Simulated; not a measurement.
**FeO: phonon calculation**

The run: phonon calculation of FeO (R-3m, 2 atoms in the cell). Method and program: DFT PBE+U, scalar-relativistic, plane waves, PAW, Ueff = 5.3 eV on Fe d, spin-polarised.

The structure derives from an entry of the Crystallography Open Database. It belongs to a series of runs on one base structure; here: phonons at volume × 0.98. Figures and captions count atoms from 1; the log counts them from 0 in places.

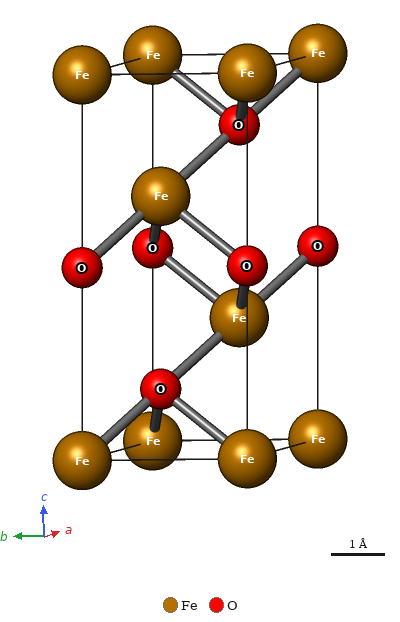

Fig. 1: The input geometry (ball-and-stick view of the cell 3 times as large as that of the calculation, set on its symmetry axes, seen at an oblique angle). An atom can appear more than once, as a periodic image. Near neighbours in the periodic cell (some may lie outside the picture): Fe has 6 O at 2.20 Å; O has 6 Fe at 2.20 Å.

## Input
```yaml
crystal:
  lattice:
    - [1.5745444145, 0.9090636416, 2.4640867919]
    - [-1.5745444145, 0.9090636416, 2.4640867919]
    - [0.0, -1.8181272831, 2.4640867919]
  atoms:
    - { symbol: Fe, position: [0.0, 0.0, 0.0], spin: 3.88 }
    - { symbol: O, position: [0.5, 0.5, 0.5], spin: 0.18 }
basis:
  ecutwfc: 420
kpoints:
  mp_grid: { grid: [12, 12, 12] }
hamiltonian:
  xc: pbe
  hubbard: { sites: [{ species: Fe, l: d, u_eff: 5.3 }] }
scf:
  occupations: { method: gaussian, width: 0.02 }
output:
  eigenvalues: true
  populations: true
magnetization:
  spin_polarized: true
phonons:
  method: dfpt
  dielectric: true
  rigid_motions: translations
  eigenvectors: true
```

Launched with:
```bash
dft run input.yaml --threads 1 --pin off --max-ram 3072MiB --backend cpu --events-out ev --progress --plain --runs-dir out
```

## The program's output
```
Fe: projections on atomic orbitals take those of the free atom [Ne] 3s2 3p6 3d6 4s2, of charge +0.00 (hamiltonian.pseudopotentials.projection_atoms); the dataset's partial waves leave at most 1.1e-6 of an orbital's norm unspanned inside its sphere
O: projections on atomic orbitals take those of the free atom [He] 2s2 2p4, of charge +0.00 (hamiltonian.pseudopotentials.projection_atoms); the dataset's partial waves leave at most 1.9e-8 of an orbital's norm unspanned inside its sphere
Engine: dft, aarch64-unknown-linux-gnu
Pseudopotentials: kind: paw
Pseudopotential: Fe, paw, valence charge 16, recommended cutoff 420 eV (normal), Fe.paw
Pseudopotential: O, paw, valence charge 6, recommended cutoff 420 eV (normal), O.paw
Functional definition: PBE
  parameter kappa = 0.804
  parameter beta = 0.06672455060314922
  exchange = pbe_x(kappa = kappa, mu = beta*pi^2/3)
  correlation = pbe_c(beta = beta)
Crystal: 2 atoms, lattice volume = 21.162 Å³
Basis set: ecut = 420 eV, 411 PW (Γ), exchange–correlation on 48×48×48 points (8 copies of the dense FFT grid, shifted against one another)
Bands: 18, of which v1, the nominal top of the filled ones, is band 11 counted from 1 (10 counted from 0)
Symmetry: 12 space group operations
Space group: R-3m (ITA 166), of the structure as read, at distance tolerance 2.8e-5 Å
Magnetic group: BNS 166.97 (UNI 1327), of the structure as read, at distance tolerance 2.8e-5 Å
k-points: 189 of 1728
Non-local potential: Fe, projectors of the file, l = 0: 3, l = 1: 2, l = 2: 3, l = 3: 1
Non-local potential: O, projectors of the file, l = 0: 2, l = 1: 2, l = 2: 1
PAW form: soft (Blöchl's): semilocal exchange-correlation on the pseudo side does not see the compensation charge
PAW one-centre angular grid: Fe, 590 points (default); XC on 64 Gauss nodes
PAW one-centre angular grid: O, 110 points (default); XC on 64 Gauss nodes
Initial density: superposition of atomic densities (chi_scale 0.1, normalization cell, long waves kept (reshape's long-wave potential 0.00 eV rms))
Starting moments: Σ|m| = 4.06 μB on 2 of 2 sites
Initial wavefunctions: pseudopotential atomic-orbital guess
Functional: x = pbe(κ = 0.804, μ = 0.2195149727645171), c = pbe(β = 0.06672455060314922)
SCF 1 converged in 16 iterations: F = -5045.831295 eV  dr2 = 1.65e-10
  greatest PAW one-centre occupation: 1.005 electrons in one spin orbital (limit 2), on the Fe atom at site 0 (counted from 0), in its partial waves of l = 1
Symmetry: 4 space group operations
k-points: 476 of 1728
Initial density: read from a saved state, or passed on in memory by an earlier SCF of this step, an earlier step, the calling program or the single point that the run made first
Starting moments: Σ|m| = 4.06 μB on 2 of 2 sites; this step starts from the density that it was given
Initial wavefunctions: those read from a saved state, or passed on in memory by an earlier step or the calling program
a single point of the input's cell can leave the moments in the input for a lower state (scf.lower_state_search): this run first made a single point of its cell. This run's own SCFs start from the density of the state that the single point found, with the moments in the input. The single point stayed on the moments in the input.
k-points: 476 of 1728 (irreducible under 2 space group operations, time reversal used)
iter 1 solved again at ethr=4.46e-9 eV; its pass at ethr=3.10e-3 eV (dr2=9.80e-7 eV) is discarded
SCF iter   1: F=—  HF=-5045.831295 eV  |F-HF|=—  |Δ(HF+E_count)|=         —  Δρ=1.99e-6 (↑6.67e-7 ↓1.99e-6)  dr2=1.69e-10  dr2_m=2.66e-10  M=4.000 μB ∫|m|=4.005 μB  β_m=0.30  ethr=4.46e-9  ⟨swp⟩=3.3  Hψ=125949  notcnv=0
preconditioner: auto → none  [insulator: Δε(μ)=0.940 eV  Ē_g=16.203 eV  σ=0.020 eV  W_gap=1.00  n_scr=8 (ndim 8)  ℏωp=30.2 eV  f_vac=0.000  D(μ)=0.00/eV (n_scr^D=0)  ε∞_Penn≈4.5]
SCF iter   2: F=—  HF=-5045.831295 eV  |F-HF|=—  |Δ(HF+E_count)|=  9.60e-10  Δρ=1.44e-6 (↑5.52e-7 ↓1.44e-6)  dr2=6.90e-11  dr2_m=1.58e-10  M=4.000 μB ∫|m|=4.005 μB  β_m=0.65  ethr=1.00e-12  ⟨swp⟩=4.2  Hψ=78465  notcnv=0
SCF iter   3: F=-5045.831295 eV  HF=-5045.831295 eV  |F-HF|=1.09e-11  |Δ(HF+E_count)|=  4.87e-10  Δρ=2.07e-7 (↑1.23e-7 ↓2.07e-7)  dr2=1.37e-11  dr2_m=1.14e-12  M=4.000 μB ∫|m|=4.005 μB  ethr=1.00e-12  ⟨swp⟩=5.0  Hψ=61364  notcnv=0
SCF 2 converged in 3 iterations: F = -5045.831295 eV  dr2 = 1.37e-11
NSCF: frozen V_eff on 5 k-points
DFPT response loops at Γ: preconditioner auto → none (the input reference at scf.mixing.eps_inf says where Resta's filter doesn't serve); β = 0.30; Broyden in place of MSR1
── the response to a field inside a basis, on 12×12×12 k-points: an SCF that follows is theirs, and a resumed run solves both again ──
Bands: 14, of which v1, the nominal top of the filled ones, is band 11 counted from 1 (10 counted from 0)
k-points: 182 of 1728
Initial density: handed on by an earlier stage of this run
Initial wavefunctions: pseudopotential atomic-orbital guess (no wavefunctions were taken with the density)
Eigensolver: Dense (364 Hₖ)
SCF iter   1: F=—  HF=-5045.836766 eV  |F-HF|=—  |Δ(HF+E_count)|=         —  Δρ=5.99e-4 (↑5.99e-4 ↓3.77e-4)  dr2=3.66e-5  dr2_m=1.03e-5  M=4.000 μB ∫|m|=4.005 μB  β_m=0.30  ethr=1.00e-1
preconditioner: auto → none  [insulator: Δε(μ)=1.147 eV  Ē_g=10.987 eV  σ=0.020 eV  W_gap=1.00  n_scr=8 (ndim 8)  ℏωp=30.2 eV  f_vac=0.000  D(μ)=0.00/eV (n_scr^D=0)  ε∞_Penn≈8.6]
SCF iter   2: F=—  HF=-5045.836769 eV  |F-HF|=—  |Δ(HF+E_count)|=   2.75e-6  Δρ=4.80e-4 (↑4.80e-4 ↓2.60e-4)  dr2=3.16e-5  dr2_m=6.13e-6  M=4.000 μB ∫|m|=4.005 μB  β_m=0.60  ethr=1.66e-7
SCF iter   3: F=—  HF=-5045.836799 eV  |F-HF|=—  |Δ(HF+E_count)|=   3.03e-5  Δρ=3.34e-4 (↑2.92e-4 ↓3.34e-4)  dr2=6.84e-5  dr2_m=2.23e-7  M=4.000 μB ∫|m|=4.005 μB  β_m=0.45  ethr=1.44e-7
SCF iter   4: F=—  HF=-5045.836781 eV  |F-HF|=—  |Δ(HF+E_count)|=   1.88e-5  Δρ=2.97e-5 (↑2.97e-5 ↓2.21e-5)  dr2=1.67e-7  dr2_m=2.52e-8  M=4.000 μB ∫|m|=4.005 μB  β_m=0.48  ethr=1.44e-7
SCF iter   5: F=-5045.836781 eV  HF=-5045.836781 eV  |F-HF|=1.06e-8  |Δ(HF+E_count)|=   3.06e-8  Δρ=1.38e-5 (↑1.38e-5 ↓8.26e-6)  dr2=2.14e-8  dr2_m=8.54e-9  M=4.000 μB ∫|m|=4.005 μB  ethr=7.58e-10
SCF 1 converged in 5 iterations: F = -5045.836781 eV  dr2 = 2.14e-8
DFPT response loops at Γ: mixed as the last ones told, above
SCF converged after 3 iterations
Magnetization: 4.0000 μB (13.0000 up, 9.0000 down)
Absolute magnetization: 4.0048 μB (∫|ρ↑−ρ↓|, with the PAW one-centre terms)
Spin contamination: 0.0053 ħ² per cell (⟨S²⟩ above its minimum at these occupations)
Per-site moments (μB) at R_I (Å): [(3.5308413049825638, 0.9059534710269093), (0.16377697497545446, 0.9059534710269093)]
Free energy (F): -5045.831295 eV
Harris-Foulkes:  -5045.831295 eV  (|F-HF|=1.09e-11)
Internal energy: -5045.831295 eV  (E = F + TS)
E sigma→0 (E₀):  -5045.831295 eV
Fermi energy:    12.896567 eV
--- Per-component energies (eV) ---
  E_band       = -300.922225
  E_kinetic    = 513.134817
  E_local      = -2672.288814  (includes V_loc(G=0)·N_el)
  E_nonlocal   = 281.333716
  E_hartree    = 1087.564862
  E_xc         = -187.504327
  E_vxc        = -240.347032  (∫ρ·V_xc dr)
  E_hubbard    = 0.695857  (on-site DFT+U / exact-exchange correction)
  E_vhub       = -15.107259  (the Hubbard potential's part of the band-sum identity)
  E_paw        = -1530.320196  (= ΣΔE_a)
  E_vpaw       = -342.780979  (= ΣTr[D̂ρ^β])
  E_aug_tail   = 0.003472  (compensation charges beyond the density's cutoff)
  E_ewald      = -2538.450682
  E_smearing   = -0.000000  (= −TS)
  E_closure    = -0.000000  (closes the sum)
  Σ components = -5045.831295   (vs F -5045.831295, Δ=0.00e0)
--- Band table (eV; the first three rows and the last of 952) ---
  k-point 0 ↑: bands = ["-76.4927", "-43.0659", "-43.0659", "-41.4048", "-6.3638", "6.3738", "6.3738", "7.1911", "7.1911", "8.1644", "10.2973", "10.2973", "10.5376", "13.3666", "28.5200", "29.5312", "29.5312", "31.0878"]
  k-point 1 ↑: bands = ["-76.4924", "-43.0681", "-43.0662", "-41.4057", "-6.3000", "6.2997", "6.4130", "7.0283", "7.0903", "8.1614", "9.9094", "10.4923", "10.6784", "13.9104", "27.1526", "29.2945", "30.2563", "30.6663"]
  k-point 2 ↑: bands = ["-76.4917", "-43.0742", "-43.0669", "-41.4080", "-6.1204", "6.0445", "6.5163", "6.6614", "6.8046", "8.1914", "9.2770", "10.9568", "11.0747", "14.9933", "25.2831", "28.4664", "29.6465", "30.7577"]
  k-point 475 ↓: bands = ["-72.1840", "-38.5377", "-38.5377", "-37.9118", "-4.8671", "5.6599", "9.2045", "9.2045", "11.9445", "16.5840", "16.5840", "17.9724", "18.0854", "18.0854", "23.2059", "26.2276", "26.2276", "32.7945"]
Occupation matrices written to [file]
--- Phonons (Γ-DFPT): 4 representative perturbations + reference, on 476 of 1728 k-points (Σ response iterations 24) ---
  k mesh reduced under 2 symmetry operations, with k and −k counted as one. Each operation leaves every solved perturbation unchanged. A smaller set is not considered because the run has a Hubbard term
  ASR residual: 2.560e-4 → 0.000e0 eV/Å²; symmetrization residual: 1.664e-6 eV/Å²
  ASR residual per site (eV/Å²): 8.97e-5 2.56e-4
  Γ frequencies (cm⁻¹): 0.00 0.00 0.00 260.90 309.89 309.89
  ε∞ (high-frequency dielectric tensor):
        4.935211    -0.000000    -0.000000
       -0.000000     4.935211     0.000000
        0.000000     0.000000     5.176435
  ε⁰ (static dielectric tensor: ions relaxed, cell fixed):
       15.721247     0.000000     0.000000
        0.000000    15.721247     0.000000
        0.000000     0.000000    19.942153
  ε⁰ − ε∞ (ionic part):
       10.786036     0.000000     0.000000
        0.000000    10.786036     0.000000
        0.000000     0.000000    14.765718
  softest optical mode at Γ: 260.90 cm⁻¹; the repairs (sum rule, projections) moved no ω² at Γ by more than (2.13 cm⁻¹)²
  Born effective charges Z* (e; rows j = field, columns β = displacement):
    site 0:
         2.35366    0.00000    0.00000
         0.00000    2.35366   -0.00000
         0.00000   -0.00000    2.31852
    site 1:
        -2.35366   -0.00000   -0.00000
        -0.00000   -2.35366    0.00000
        -0.00000    0.00000   -2.31852
  Z* charge neutrality: 1.472e-3 e pre-enforcement
  solved inside a basis spanned on kpoints, on 12×12×12 k-points, its susceptibility summed on 16×16×16: ε∞ is read to err by 1.4e-2, Z* by 1.8e-2 e (field_mesh: kpoints solves on kpoints); Z* is corrected for what the basis lacks
  optical modes at Γ without the LO–TO term, one row a degenerate level:
      ω (cm⁻¹)  modes    IR ((D/Å)²/amu)
        260.90      1             9.9723
        309.89      2            20.5538
  optical modes at Γ + LO–TO along q̂ = [1.0000, 0.0000, 0.0000]:
      ω (cm⁻¹)  modes    IR ((D/Å)²/amu)
        260.90      1             9.9723
        309.89      1            10.2769
        553.09      1            10.2769
  optical modes at Γ + LO–TO along q̂ = [0.0000, 1.0000, 0.0000]:
      ω (cm⁻¹)  modes    IR ((D/Å)²/amu)
        260.90      1             9.9723
        309.89      1            10.2769
        553.09      1            10.2769
  optical modes at Γ + LO–TO along q̂ = [0.0000, 0.0000, 1.0000]:
      ω (cm⁻¹)  modes    IR ((D/Å)²/amu)
        309.89      2            20.5538
        512.09      1             9.9723
--- Löwdin populations: 2 sites ---
  site symbol       q [e]    m [muB]
     0     Fe     14.7605     3.7612
     1      O      7.1102     0.2271
  spilling = 0.005878 (of n_electrons = 22.000000)
```

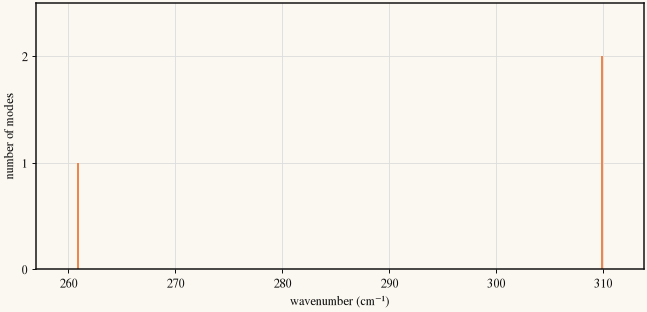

Fig. 2: Optical phonons at the zone centre (no LO–TO term); neighbouring modes closer than 3 cm⁻¹ are counted in one stick. 3 modes from 261 to 310 cm⁻¹, none imaginary.

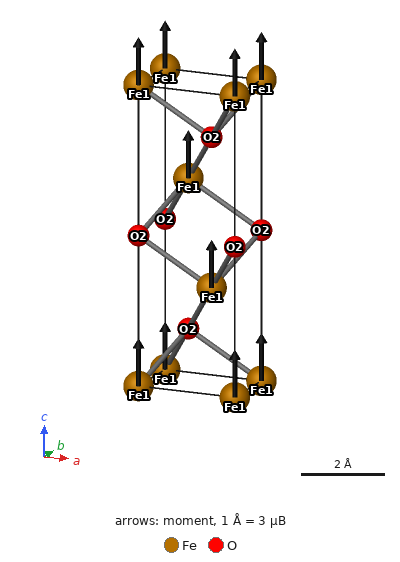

Fig. 3: Magnetic moments of the sites as black arrows (ball-and-stick view of the cell 3 times as large as that of the calculation, set on its symmetry axes, seen slightly off an axis; atoms are numbered from 1 in the order of the input); small moments hardly show. The run is collinear, so the axis drawn is arbitrary. Site moments: Fe1 (3.53 μB); O2 (0.16 μB). They are counted near the atoms and needn't add up to the moment of the cell.

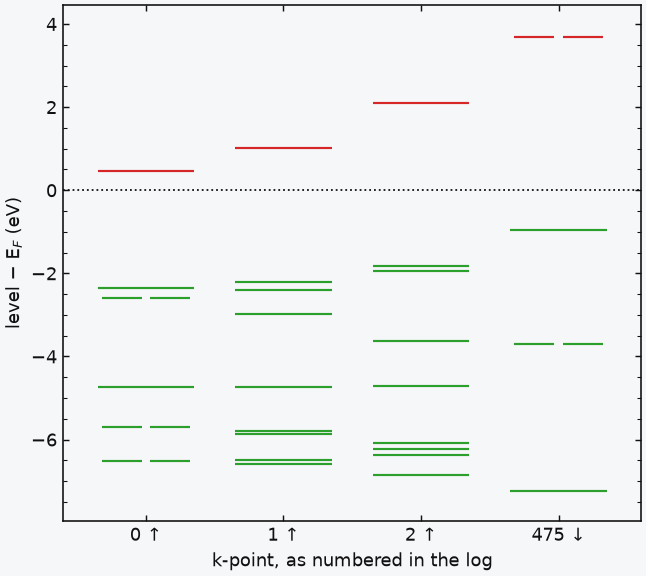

Fig. 4: Kohn–Sham levels near the Fermi level (dotted) at the few k-points that the log prints; levels within 0.02 eV of each other stand side by side. Among these points the highest filled and lowest empty levels are 1.42 eV apart; the gap on the full mesh, 0.94 eV, has an edge at a point that isn't printed.

## Summary

```csv
quantity,value
outcome,converged
space group (tolerance 0.01 Å),R-3m (166)
electrons treated,22
free energy,−5045.8313 eV
Fermi energy,12.897 eV
gap on the k-point mesh,0.94 eV
net moment of the cell,4.00 μB
integrated absolute moment,4.00 μB
"ε∞ (xx, yy, zz)","4.94, 4.94, 5.18"
Born charges (mean of the diagonal),Fe1 (2.34 e); O2 (−2.34 e)
hardware,"1 thread of Arm Neoverse V2, 24 GiB of memory available, shared host"
wall time,8 min
peak memory,1.5 GiB
```

## Remarks

The electronic state found may not be the lowest one.
